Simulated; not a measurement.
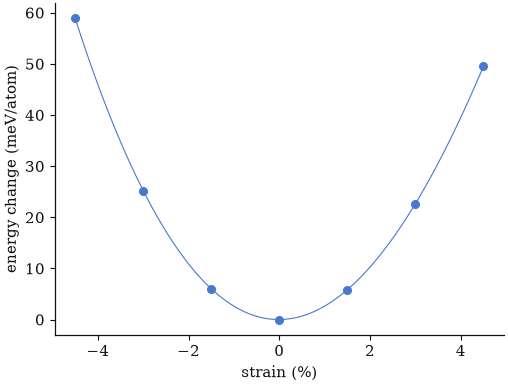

The picture above shows the energy change against strain.

How it was computed, with an electronic-structure code: energy, stress and cell of a relaxed crystal along a series of strains, atoms and what the cell freedom names relaxed within the symmetry; stress is positive in compression; plane waves with PAW datasets, Γ-centred k mesh; energies extrapolated to zero smearing. Level: PBE, no spin polarisation.

Q: For which of these solids was it computed?
A. AlGaN₂, P-4m2 (No. 115), 11.2 Å³/atom, strain kind uniaxial a
B. SiNi₂, P6_3/mmc (No. 194), 11.0 Å³/atom, strain kind biaxial ab
C. MoSe₂, P6_3/mmc (No. 194), 23.6 Å³/atom, strain kind biaxial ab

A: C, MoSe₂: energy change from 0.00 meV/atom to 58.88 meV/atom. The others give: SiNi₂, energy change from 0 meV/atom to 129 meV/atom; AlGaN₂, energy change from 0.00 meV/atom to 40.99 meV/atom.

For MoSe₂, limits of the calculation: a crossing between the sampled k points may be missed; weakly bound, no dispersion correction.

For SiNi₂, limits of the calculation: no spin polarisation, a magnetic state may lie lower.

Wall times with 4 to 6 atoms in the input: PBE single point (3 runs), 2 to 16 s each; PBE cell relaxation (18 runs), 26 s to 2.7 min each. They ran on one thread of various AMD EPYC and Intel Xeon processors. The times give a sense of scale, and aren't a controlled comparison. The hosts were shared with other jobs. The program was a development build.
